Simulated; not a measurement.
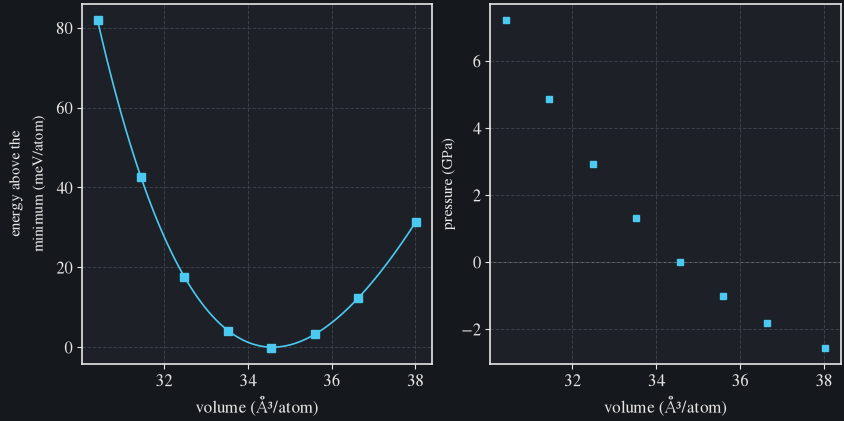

The figure shows the energy above the minimum and pressure against volume for Bi, space group R-3m (No. 166).

Cell as given: a = 4.682 Å, b = 4.682 Å, c = 4.682 Å, α = 57.93°, β = 57.93°, γ = 57.93°; 2 atoms.

Calculation: third-order Birch-Murnaghan fit to density functional energies at scaled volumes of the given relaxed cell, shape and atoms relaxed at each volume (as far as symmetry leaves them free); energies count from the fitted minimum; plane waves with PAW datasets, Γ-centred k mesh. Level: PBE with D3(BJ), no spin polarisation.

wave cutoff 420 eV; k mesh 12×12×12; occupations Gaussian; smearing width 0.1 eV.

Question: What equilibrium volume and bulk modulus follow from the curve?

Answer: A third-order Birch–Murnaghan fit gives V0 = 34.59 Å³/atom, B0 = 37.7 GPa.

Question: How does the pressure vary with volume?

Answer: It falls from 7.22 GPa at volume 30.416 Å³/atom to −2.55 GPa at 38.020 Å³/atom, and changes sign near 34.6 Å³/atom.

Question: Is there a gap?

Answer: No, the levels on the k mesh show a metal at every point.

Wall-clock times with 2 atoms in the input, where recorded: PBE+D3(BJ) fixed-volume relaxation (7 runs), 20 to 45 s each; PBE+D3(BJ) cell relaxation, 43 s. They ran on one thread of Intel Xeon 6975P-C (Granite Rapids). Each time covers all that its run computed. The hosts were shared with other jobs. The program was a development build.
